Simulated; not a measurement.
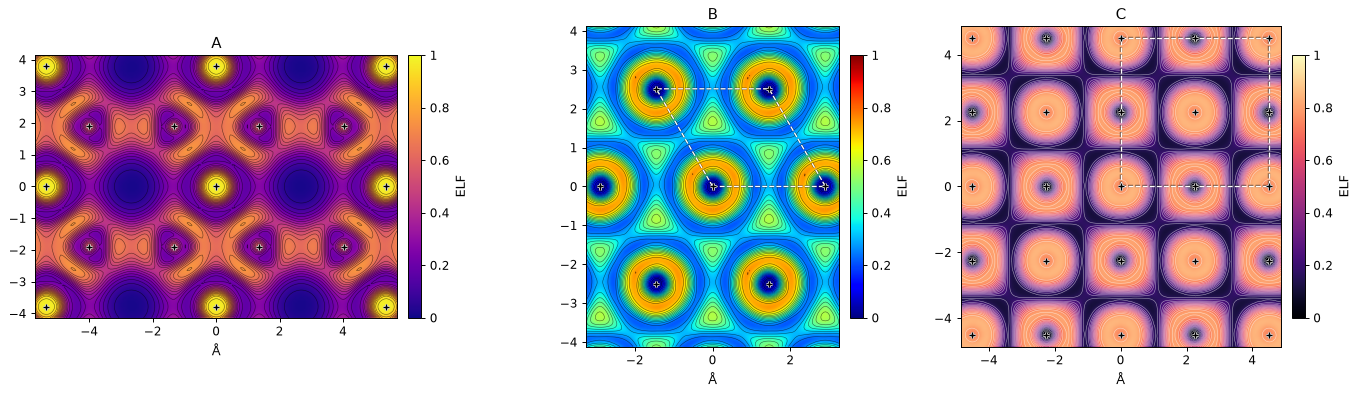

The ELF of 3 systems, each on a plane through atoms (crosses mark nuclei in the plane).

Theory: Kohn-Sham DFT of a periodic cell, PBEsol, built-in PAW.

System 1: Ta, the (001) plane of the conventional cell. Space group P6₃/mmc; a cell that goes back to a database of computed crystals (as listed there, or changed since), not necessarily the ambient phase; computed pressure about −7 GPa in this cell.

```
Ta
1.0
     2.90037    0.00000    0.00000
    -1.45019    2.51180    0.00000
     0.00000    0.00000    5.16627
Ta
2
Direct
  0.33333 0.66667 0.25000
  0.66667 0.33333 0.75000
```

System 2: HfN, the (100) plane of the conventional cell. Space group Fm-3m.

```
Hf N
1.0
     4.51200    0.00000    0.00000
     0.00000    4.51200    0.00000
     0.00000    0.00000    4.51200
Hf N
4 4
Direct
  0.00000 0.00000 0.00000
  0.50000 0.50000 0.00000
  0.50000 0.00000 0.50000
  0.00000 0.50000 0.50000
  0.50000 0.00000 0.00000
  0.00000 0.50000 0.00000
  0.00000 0.00000 0.50000
  0.50000 0.50000 0.50000
```

System 3: CoSi$_{2}$, the (110) plane of the conventional cell. Space group Fm-3m; computed pressure about 5 GPa in this cell; spin-polarised.

Which map belongs to which system?

Answer. Panel A is system 3, CoSi$_{2}$: the plane holds Co and Si. Co–Si (2.32 Å): the ELF peaks at about 0.75 in the valence shell of Si, 0.9 Å from its nucleus, and is about 0.50 at the midpoint. Panel B is system 1, Ta: the plane holds Ta. Ta–Ta (2.90 Å): the ELF is about 0.30 at the midpoint. Panel C is system 2, HfN: the plane holds Hf and N. Hf–N (2.26 Å): the ELF peaks at about 0.80 in the valence shell of N, 0.6 Å from its nucleus, and drops to about 0.15 between the two atoms: no shared electron pair shows on this line.

Time and hardware: 3 timed runs behind this (inputs of 2 to 3 atoms) took 1.6 to 2.3 s of wall time each, on 2 threads of AMD EPYC 7R13 (Zen 3). For example: PBEsol single point (3 atoms), 1.8 s; PBEsol band structure (2 atoms), 2.3 s. Launch command: `dft run input.yaml --threads 2 --pin off --max-ram 5632MiB --backend cpu --events-out ev --progress --plain --runs-dir out`. Each time covers all that its run computed. The hosts were shared, so the times are rough. The program was a development build.
